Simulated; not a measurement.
## Electronic structure of HRu12 (slab) in real space

Input

```
crystal:
  lattice:
    - [5.4400501825, 0.0, 0.0]
    - [-2.7200250913, 4.7112216559, 0.0]
    - [0.0, 0.0, 23.2967694965]
  atoms:
    - { symbol: Ru, position: [0.1666666667, 0.3333333333, 0.3648574538] }
    - { symbol: Ru, position: [0.1666666667, 0.8333333333, 0.3648574538] }
    - { symbol: Ru, position: [0.6666666667, 0.3333333333, 0.3648574538] }
    - { symbol: Ru, position: [0.6666666667, 0.8333333333, 0.3648574538] }
    - { symbol: Ru, position: [0.3333333333, 0.1666666667, 0.4538146391] }
    - { symbol: Ru, position: [0.3333333333, 0.6666666667, 0.4538146391] }
    - { symbol: Ru, position: [0.8333333333, 0.1666666667, 0.4538146391] }
    - { symbol: Ru, position: [0.8333333333, 0.6666666667, 0.4538146391] }
    - { symbol: Ru, position: [0.1666666667, 0.3333333333, 0.5427690411] }
    - { symbol: Ru, position: [0.1666666667, 0.8333333333, 0.5427690411] }
    - { symbol: Ru, position: [0.6666666667, 0.3333333333, 0.5427690411] }
    - { symbol: Ru, position: [0.6666666667, 0.8333333333, 0.5427690411] }
    - { symbol: H, position: [0.9166666667, 0.8333333333, 0.5917028643] }
basis:
  ecutwfc: 420
kpoints:
  mp_grid: { grid: [6, 6, 1] }
hamiltonian:
  xc: pbe
scf:
  occupations: { method: gaussian, width: 0.1 }
output:
  forces: true
  eigenvalues: true
  write_density: true
  write_potential: true
  elf: true
  volumetric_format: npy
relax:
  adjacent_minimum: "off"
  f_tol: 0.03
  max_steps: 70
  constraints: [{ sites: [0, 1, 2, 3] }]
efield:
  axis: 3
  dipole_correction: true
```

Run with:

```sh
dft run input.yaml --threads 2 --pin off --max-ram 5120MiB --backend cpu --events-out ev --progress --plain --runs-dir out
```

The fields are those of the relaxed geometry.

Computed without spin polarisation.

All numbers below come from DFT PBE, scalar-relativistic, plane waves, PAW.

The density is the valence pseudo-density of a PAW calculation; it isn't the true density close to the nuclei.

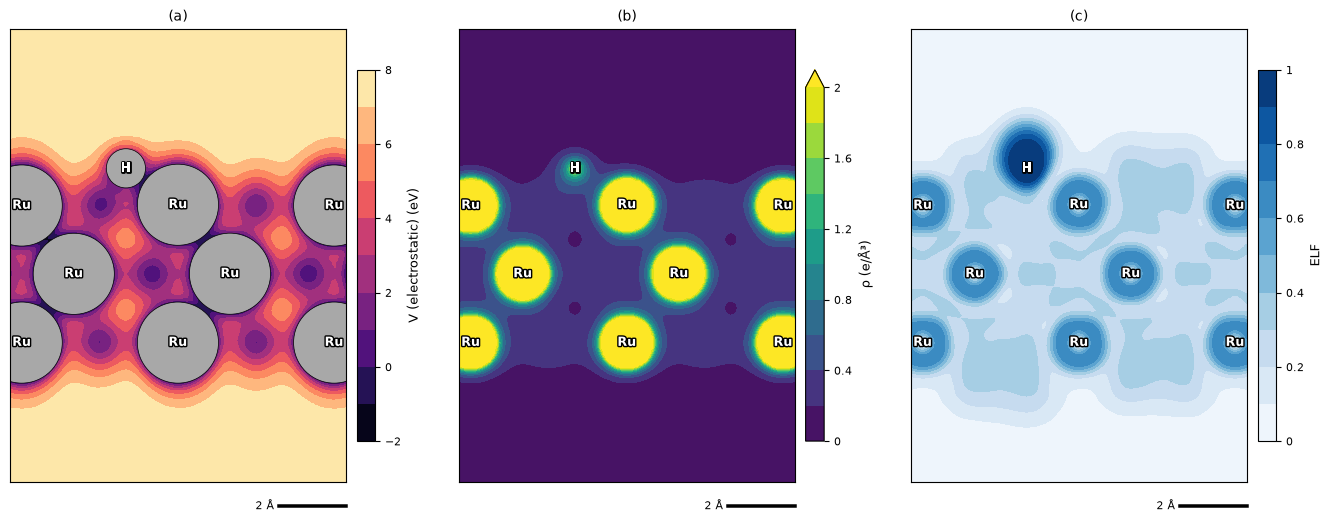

Figure 1. (a) electrostatic potential (local pseudopotential plus Hartree) felt by an electron; (b) valence charge density (pseudo); (c) ELF on the (110) plane of the calculation cell, a cut from vacuum to vacuum. Grey discs cover the atomic cores in the potential map.

Q: Read the bonding off the picture.

A:
- The section cuts through Ru and H sites.
- Ru–H (1.92 Å): the density is about 0.82 e/Å³ at the midpoint; the ELF climbs to about 1 towards the hydrogen.
- Ru–Ru (2.60 Å): ρ is about 0.47 e/Å³ halfway; the ELF is about 0.35 at the midpoint.
- The density dies away to nearly zero in the vacuum.
- The features right at Ru lie inside the PAW spheres, where the map follows smoothed inner orbitals and isn't to be read closely.
- Outside the cores the potential energy rises away from the atoms and is highest in the vacuum; its zero is arbitrary.

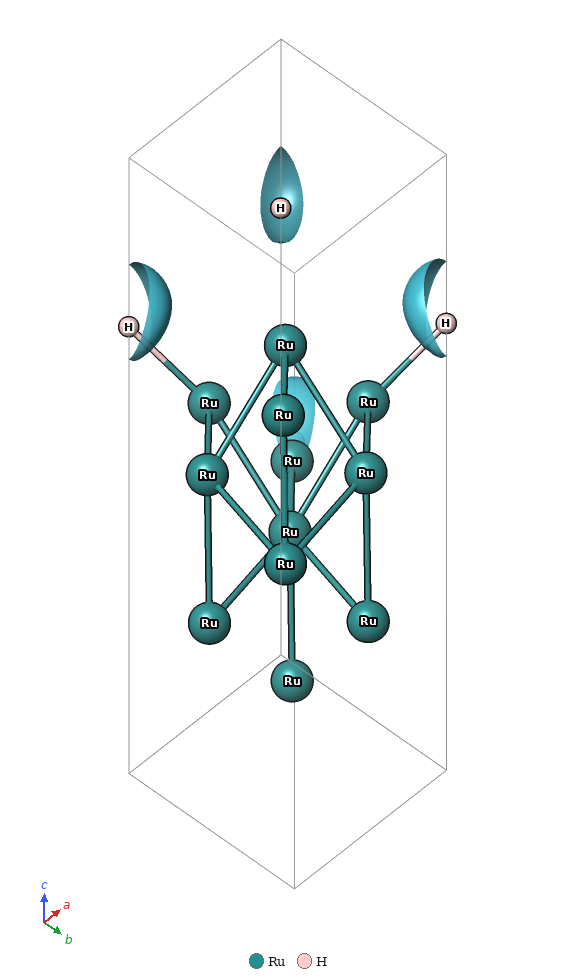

Figure 2. Isosurface of the electron localisation function at 0.65 (cyan), seen at an oblique angle. Only the valence region is drawn (cores and ρ < 0.01 e/Å³ removed). Sticks mark near contacts.

Q: Where are the electrons localised?

A: At this value the surface marks out one region around a hydrogen nucleus, counted in one cell of 13 atoms. Counts are for one cell; the picture repeats the cell along the surface.


Ru–H (1.91 Å): the ELF climbs to about 1 towards the hydrogen. Ru–Ru (2.59 Å): the ELF is about 0.35 at the midpoint.

Q: Does the calculation give a band gap?

A: It has no gap at the Fermi level at this level of theory.

A run of the PBE relaxation behind this (13 atoms in its input) took 20 min on 2 threads of Intel Xeon at 2.5 GHz (Skylake/Cascade Lake), with a peak memory of 1.4 GiB. The host was shared, so the time is rough. The program was a development build.
